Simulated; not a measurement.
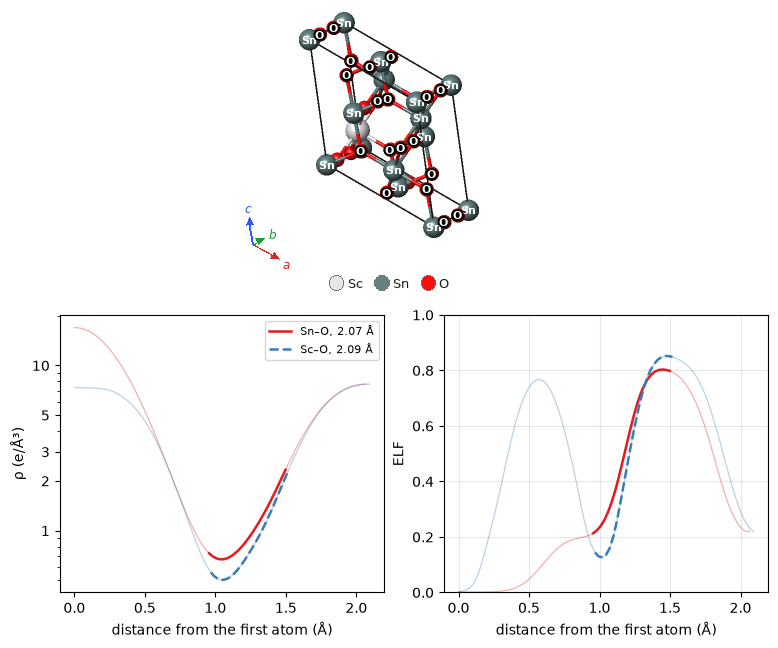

Figure. ScSn$_{7}$O$_{16}$ (cell charge −1, with a compensating background) (cell with a defect). Valence pseudo-density and ELF along straight lines between neighbouring atoms. Thin, pale parts lie inside the atomic spheres. The structure is drawn too.

These are results of DFT PBE, scalar-relativistic, plane waves, PAW, not measurements.

Core electrons are frozen (PAW), and the valence fields are smoothed inside the atomic spheres.

**Compare the contacts.**

Sn–O (2.07 Å): the density is about 0.67 e/Å³ at the midpoint; the ELF peaks at about 0.80 in the valence shell of O, 0.6 Å from its nucleus, and is about 0.25 at the midpoint: no localised pair shows between them.
Sc–O (2.09 Å): the density is about 0.5 e/Å³ at the midpoint; the ELF peaks at about 0.85 in the valence shell of O, 0.6 Å from its nucleus, and drops to about 0.15 between the two atoms: no localised pair shows between them.

Timing: the PBE relaxation behind this (24 atoms in its input) took 7.8 s of wall time on 8 threads of Intel Xeon 6975P-C (Granite Rapids), with a peak memory of 1.6 GiB. The host was shared, so the time is rough. The program was a development build.
